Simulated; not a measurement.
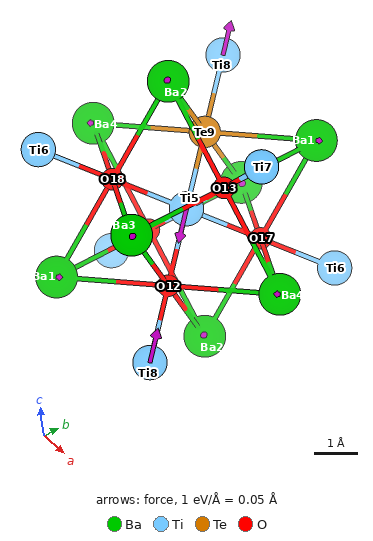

Starting geometry of a defect cell of composition Ba$_{4}$Ti$_{4}$TeO$_{11}$ with the computed forces as purple arrows. The picture is a ball-and-stick view of the atoms within 4.2 Å of the atom that moves most (axes of the cell of the calculation), seen slightly off an axis.

All numbers below come from DFT, PBE, plane-wave PAW, default files, scalar-relativistic. Settings: plane-wave cutoff 420 eV; k-point mesh 3 × 3 × 3; occupations fermi dirac; smearing width 0.01 eV; no spin polarisation; atoms relaxed in a fixed cell; force threshold 0.03 eV/Å; at most 40 steps.

Q: Is this structure relaxed? If not, where do the atoms go?

A: It isn't relaxed: the largest force vector, on Ti atoms, is 18.39 eV/Å. The final displacements follow the starting forces only in part (cosine between the two patterns 0.71). The largest moves, 0.25 Å, are those of Ti atoms. Largest moves by element: Ti 0.25 Å, O 0.14 Å, Ba 0.12 Å. Te stays in place. The lattice vectors keep their values. Some distances before and after: Te–Ti 2.003 → 2.258 Å, O–Ti 2.003 → 1.748 Å, Ba–Ti 3.469 → 3.713 Å, Ba–Ti 3.469 → 3.231 Å. Bond angles that change, for instance: O–Ti–O 180.0° → 173.4°, Ba–O–Ti 90.0° → 94.9°, Ba–O–Ti 90.0° → 85.9°. Over 6 geometry steps the energy falls by 5.494 eV per cell of the calculation. The largest force component goes from 18 to 0.001 eV/Å.

Limits of the set-up: the periodic images lie only 6.9 Å apart, so the values are limited by the cell's size.

Time and hardware: the run behind this (20 atoms in its input) took 94 s (wall time) on one thread of Arm Neoverse V2, with a peak memory of 0.8 GiB. The command was `dft run input.yaml --threads 1 --pin off --max-ram 3072MiB --backend cpu --events-out ev --progress --plain --runs-dir out`. The host was shared, so the time is rough. The program was a development build.
